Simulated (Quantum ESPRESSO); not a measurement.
**GaP: 7 runs along one coordinate**

System: GaP (F-43m, 2 atoms in the cell).
Method: Kohn-Sham DFT of a periodic cell, PBE, SSSP 1.3 efficiency PBE, no spin polarisation (Quantum ESPRESSO 7.5).

The 7 runs differ only in the geometry, by an even scaling of the cell at fixed fractional positions. The structure derives from an entry of the Crystallography Open Database.

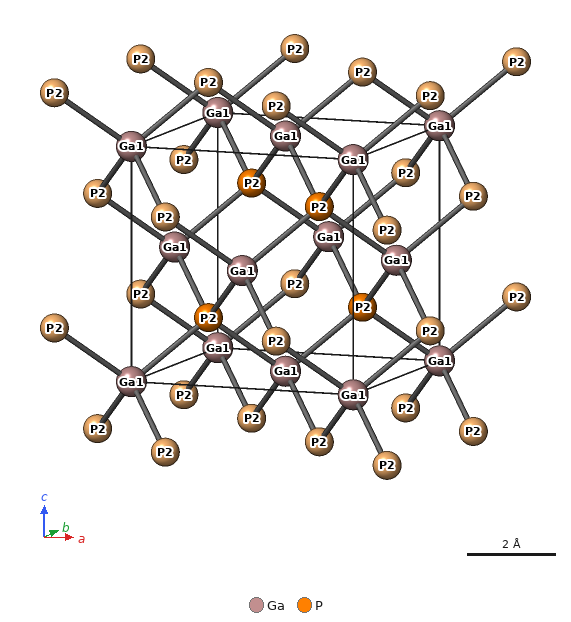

Figure 1. The structure of run 4 (ball-and-stick view of the cell 4 times as large as that of the calculation, set on its symmetry axes, seen slightly off an axis; neighbours outside the cell are drawn fainter; atoms are numbered from 1 in the order of the input).

## Input of run 4
```
&CONTROL
  calculation = 'scf'
  prefix = 'pwscf'
  outdir = './tmp'
  pseudo_dir = './pseudo'
  tprnfor = .true.
  tstress = .true.
  disk_io = 'nowf'
/
&SYSTEM
  ibrav = 0
  nat = 2
  ntyp = 2
  ecutwfc = 70
  ecutrho = 560
  nbnd = 15
  occupations = 'smearing'
  smearing = 'fd'
  degauss = 0.00367493
/
&ELECTRONS
  conv_thr = 4d-10
  electron_maxstep = 120
  mixing_beta = 0.5
/
ATOMIC_SPECIES
Ga    69.7230 Ga.pbe-dn-kjpaw_psl.1.0.0.UPF
P     30.9738 P.pbe-n-rrkjus_psl.1.0.0.UPF
CELL_PARAMETERS angstrom
   0.0000000000    2.7252500000    2.7252500000
   2.7252500000    0.0000000000    2.7252500000
   2.7252500000    2.7252500000    0.0000000000
ATOMIC_POSITIONS crystal
Ga     0.0000000000    0.0000000000    0.0000000000
P      0.7500000000    0.7500000000    0.7500000000
K_POINTS automatic
8 8 8 0 0 0
```

Command:
```bash
OMP_NUM_THREADS=1 pw.x -in pw.in > pw.out
```

Run 3 differs from it as follows:
```diff
-   0.0000000000    2.7252500000    2.7252500000
-   2.7252500000    0.0000000000    2.7252500000
-   2.7252500000    2.7252500000    0.0000000000
+   0.0000000000    2.7069591804    2.7069591804
+   2.7069591804    0.0000000000    2.7069591804
+   2.7069591804    2.7069591804    0.0000000000
```

## Results, with one run withheld

```csv
run,volume per atom (Å³),"free energy per atom, from the lowest run given (meV)",pressure (GPa),gap on the mesh (eV)
1,19.026,46.25,8.60,1.52
2,19.431,27.01,6.31,1.57
3,19.836,?,?,?
4,20.240,4.56,2.39,1.64
5,20.645,0.28,0.73,1.61
6,21.050,0.00,−0.76,1.51
7,21.455,3.32,−2.11,1.35
```

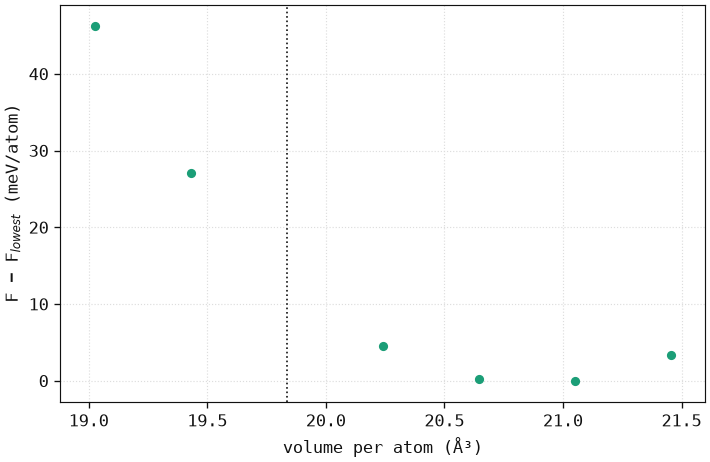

Figure 2. Free energy per atom of the runs given; the dotted line marks run 3.

Fit the runs given and predict run 3.

A cubic polynomial in V^(−2/3) (the Birch–Murnaghan form), fitted to the 6 runs given, misses them by at most 0.01 meV per atom. With x = V^(−2/3) − 0.13448 Å⁻², it reads F = 3.9906 + 3368.8 x + 6.5715e+05 x² + 1.2023e+06 x³ (meV per atom). At run 3 it gives 13.29 meV per atom, and the run itself gives 13.30. The slope of the fit gives a pressure −dF/dV of 4.41 GPa there, and the run prints 4.25 GPa. The two needn't agree exactly: the fit is approximate, and the printed stress carries an error of its own. The fit has its minimum at 20.876 Å³ per atom, where V d²F/dV² gives 76.9 GPa: the bulk modulus at this level, since symmetry fixes the shape and the positions. The gap on the mesh lies between 1.35 eV (run 7) and 1.64 eV (run 4); run 3 has 1.61 eV. These are gaps of this functional on this mesh, which can miss the band edges; they aren't the measured gap.

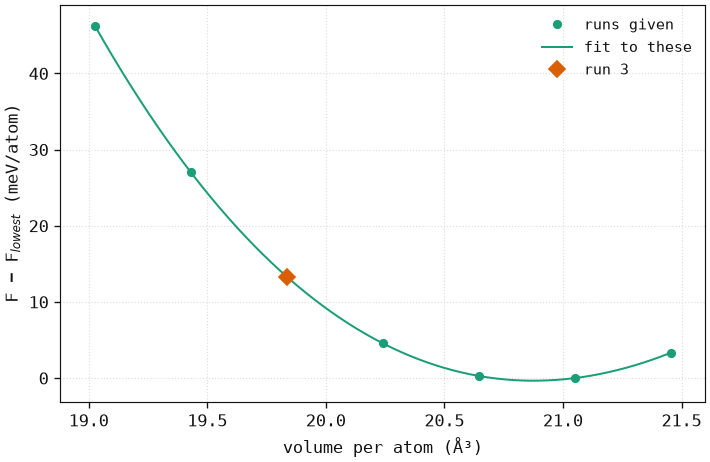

Figure 3. The fit and the withheld run.

## Some lines of the output (run 3)
```
[...]
     total energy              =    -292.01386404 Ry
     total energy              =    -292.02741248 Ry
     total energy              =    -292.03178695 Ry
     total energy              =    -292.03203553 Ry
     total energy              =    -292.03223747 Ry
     total energy              =    -292.03227863 Ry
     total energy              =    -292.03227973 Ry
     total energy              =    -292.03227981 Ry
     total energy              =    -292.03227982 Ry
     the Fermi energy is     8.1213 ev
!    total energy              =    -292.03227982 Ry
     The total energy is F=E-TS. E is the sum of the following terms:
     Computing stress (Cartesian axis) and pressure
          total   stress  (Ry/bohr**3)                   (kbar)     P=       42.48
```

Cost: 7 timed runs behind this (PBE single point; inputs of 2 atoms) needed 33 to 40 s of wall time each (median 35 s), on one thread of AMD EPYC 9R14 (Zen 4). The hosts were shared, so the times are rough.
